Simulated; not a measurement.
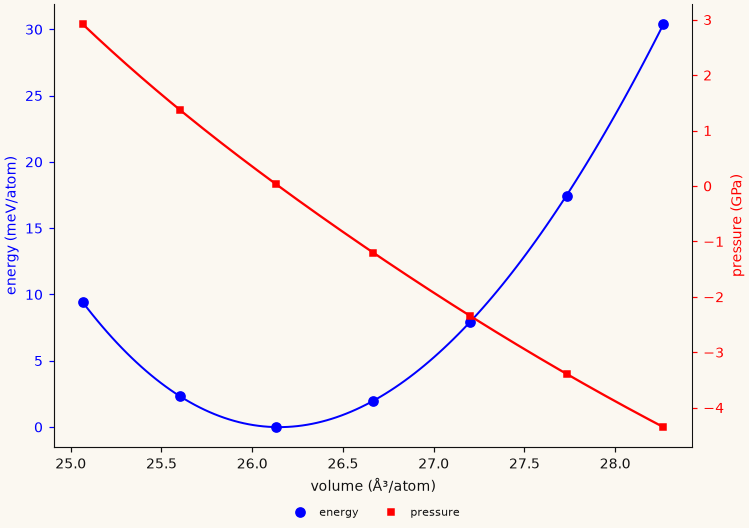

The plot gives the computed energy and pressure against volume for Sb, space group Fm-3m (No. 225).

Cell as given: a = 3.353 Å, b = 3.353 Å, c = 3.353 Å, α = 60.00°, β = 60.00°, γ = 60.00°; 1 atom.

Computed with an electronic-structure code: plane-wave DFT, no spin polarisation; energies at scaled volumes of the given cell, shape and fractions fixed, counted from the fit's minimum, third-order Birch-Murnaghan fit. Level: PBEsol.

```csv
setting,value
k mesh,10×10×10
occupations,Fermi–Dirac
smearing width,0.05 eV
potentials,built-in PAW
wave cutoff,420 eV
density cutoff,1680 eV
```

The numbers behind the figure:

```json
{"volume (Å³/atom)": "25.07", "energy (meV/atom)": "9.43", "pressure (GPa)": "2.92"}
{"volume (Å³/atom)": "25.60", "energy (meV/atom)": "2.32", "pressure (GPa)": "1.38"}
{"volume (Å³/atom)": "26.13", "energy (meV/atom)": "0.01", "pressure (GPa)": "0.03"}
{"volume (Å³/atom)": "26.67", "energy (meV/atom)": "2.00", "pressure (GPa)": "-1.20"}
{"volume (Å³/atom)": "27.20", "energy (meV/atom)": "7.90", "pressure (GPa)": "-2.34"}
{"volume (Å³/atom)": "27.73", "energy (meV/atom)": "17.46", "pressure (GPa)": "-3.39"}
{"volume (Å³/atom)": "28.27", "energy (meV/atom)": "30.39", "pressure (GPa)": "-4.35"}
```

Cost: a run of the PBEsol equation of state behind this took 14 s (wall time) on one thread of Intel Xeon at 2.3 GHz. The host was shared with other jobs. The program was a development build.
